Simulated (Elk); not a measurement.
# A series of single points on GaAs

System: GaAs (Pmm2, 2 atoms in the cell).
Method: Kohn-Sham DFT of a periodic cell, PBEsol, APW+lo converged, no spin polarisation (Elk 11.2.3 (patched build)).

The 7 runs differ only in the geometry, by an even scaling of the cell at fixed fractional positions. The structure derives from a Materials Project entry.

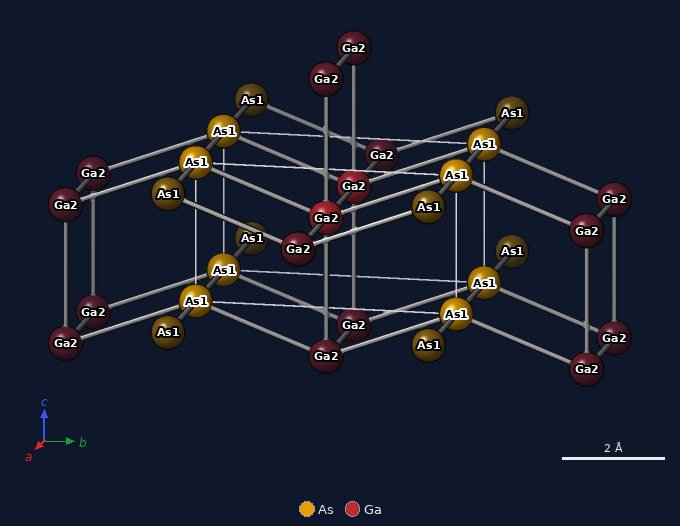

Figure 1. The structure of run 4 (ball-and-stick view of the cell of the calculation, seen slightly off an axis; neighbours outside the cell are drawn fainter; atoms are numbered from 1 in the order of the input). An atom can appear more than once, as a periodic image.

**Input of run 4**
```
tasks
  0

xctype
  22

rgkmax
  10.0

gmaxvr
  20.0

lmaxapw
  10

lmaxo
  10

nrmtscf
  1.5

nxlo
  2

lorbcnd
  .true.

nempty
  8

epspot
  1e-06

epsengy
  1e-05

maxscl
  120

stype
  3

swidth
  0.001837466

tforce
  .true.

sppath
  './'

avec
  5.05513643612 0.00000000000 0.00000000000
  0.00000000000 9.95787023974 0.00000000000
  0.00000000000 0.00000000000 5.33299609631

atoms
  2
  'As.in'
  1
  0.0000000000 0.0000000000 0.0006130000   0.000 0.000 0.000
  'Ga.in'
  1
  0.0000000000 0.5000000000 0.6493870000   0.000 0.000 0.000

ngridk
  10 5 9
```

Command:
```bash
OMP_NUM_THREADS=2 elk
```

Lattice vectors (Å) and fractional positions of run 4:
```
   2.675063    0.000000    0.000000
   0.000000    5.269478    0.000000
   0.000000    0.000000    2.822100
As  0.000000  0.000000  0.000613
Ga  0.000000  0.500000  0.649387
```

Run 5 has the same physical settings and fractional positions; its lattice vectors (Å) are:
```
   2.692779    0.000000    0.000000
   0.000000    5.304376    0.000000
   0.000000    0.000000    2.840790
```

**Results, with one run withheld**

| run | volume per atom (Å³) | free energy per atom, from the lowest run given (meV) |
| --- | --- | --- |
| 1 | 18.697 | 0.00 |
| 2 | 19.095 | 0.75 |
| 3 | 19.493 | 4.98 |
| 4 | 19.890 | 12.32 |
| 5 | 20.288 | ? |
| 6 | 20.686 | 35.06 |
| 7 | 21.084 | 49.88 |

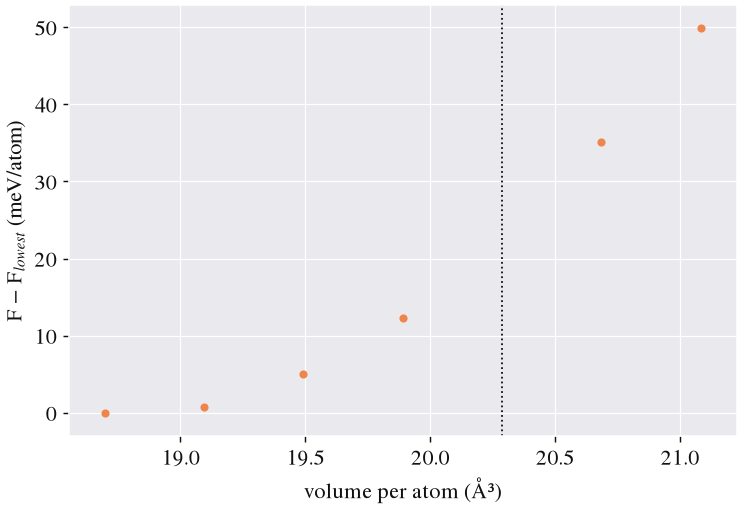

Figure 2. Free energy per atom of the runs given; the dotted line marks run 5.

Estimate the energy of run 5 from the others.

A cubic polynomial in V^(−2/3) (the Birch–Murnaghan form), fitted to the 6 runs given, misses them by at most 0.01 meV per atom. With x = V^(−2/3) − 0.13666 Å⁻², it reads F = 10.284 − 4429.5 x + 4.6597e+05 x² + 7.225e+05 x³ (meV per atom). At run 5 it gives 22.45 meV per atom, and the run itself gives 22.45. The fit has its minimum at 18.815 Å³ per atom, where V d²F/dV² gives 72 GPa. Cell shape and fractional positions are held, so this is the stiffness under even scaling; the relaxed bulk modulus wasn't computed.

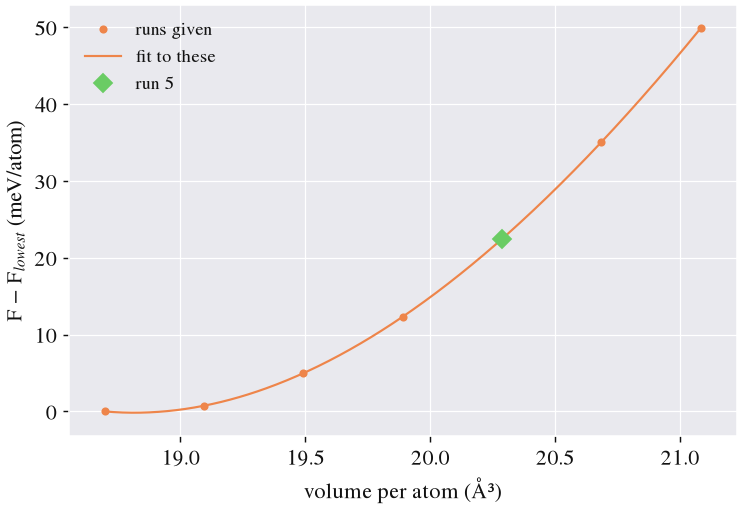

Figure 3. The fit and the withheld run.

**End of the output (run 5)**
```
[...]
 interstitial                :    3.246913232
 muffin-tins (core leakage)
  species : 1 (As)
   atom 1                    :    31.25187452     (  0.1692391078E-03)
  species : 2 (Ga)
   atom 1                    :    29.50121225     (  0.8800395880E-03)
 total in muffin-tins        :    60.75308677
 total calculated charge     :    63.99895171
 total charge                :    64.00000000
 error                       :   0.1048293636E-02

┌──────────────────────────────┐
│ Self-consistent loop stopped │
└──────────────────────────────┘

Warning : core states of species 1 leak from the muffin-tin :   0.1692391078E-03

Warning : core states of species 2 leak from the muffin-tin :   0.8800395880E-03

Wrote STATE.OUT

Warning : forces can be off the total's slope at a low rgkmax or by a GGA

Forces :
 species :    1 (As)
  atom :    1
   Hellmann-Feynman          :     0.00000000    0.00000000    0.01088375
   IBS                       :     0.00000000    0.00000000   -0.01240196
   total force               :     0.00000000    0.00000000   -0.00151821
   total magnitude           :     0.00151821
 species :    2 (Ga)
  atom :    1
   Hellmann-Feynman          :     0.00000000    0.00000000   -0.00886638
   IBS                       :     0.00000000    0.00000000    0.01038458
   total force               :     0.00000000    0.00000000    0.00151821
   total magnitude           :     0.00151821
```

Warnings of the run: core states of species 1 leak from the muffin-tin; core states of species 2 leak from the muffin-tin; forces can be off the total's slope: 2 to 8 per cent in diamond at rgkmax 7 and under, 4e-4 Ha/bohr in iron by PBE: check them with a larger rgkmax.

Run times: 7 timed runs behind this (PBEsol equation of state; inputs of 2 atoms) took 9 to 9.9 min of wall time each (median 9.5 min), on 2 threads of Arm Neoverse V1. The hosts were shared with other jobs, which can slow a run.
